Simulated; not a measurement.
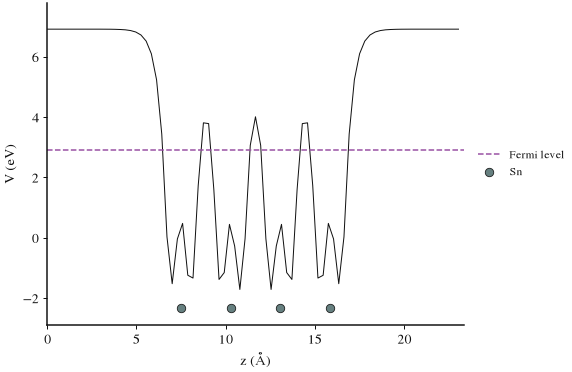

Write a caption with the findings.

Plane-averaged electrostatic potential energy of an electron across the slab; circles at the bottom mark the heights of the atoms. System: a (101) slab cut from Sn (I4/mmm), unrelaxed, 4 atoms in the cell. DFT PBE, scalar-relativistic, plane waves, PAW, no spin polarisation, 12×12×1 k mesh, 420 eV cutoff, Gaussian smearing of 0.1 eV.

The work function is 4.02 eV, the same on both faces. The two vacuum levels agree, so the slab has no net dipole along its normal. The outermost atoms are 8.3 Å apart, which leaves 15.0 Å of vacuum in a cell 23.3 Å high.

The PBE single point behind this (4 atoms in its input) took 41 s on one thread of Intel Xeon Platinum 8488C (Sapphire Rapids), with a peak memory of 0.57 GiB. The host was shared, so the time is rough. The program was a development build.
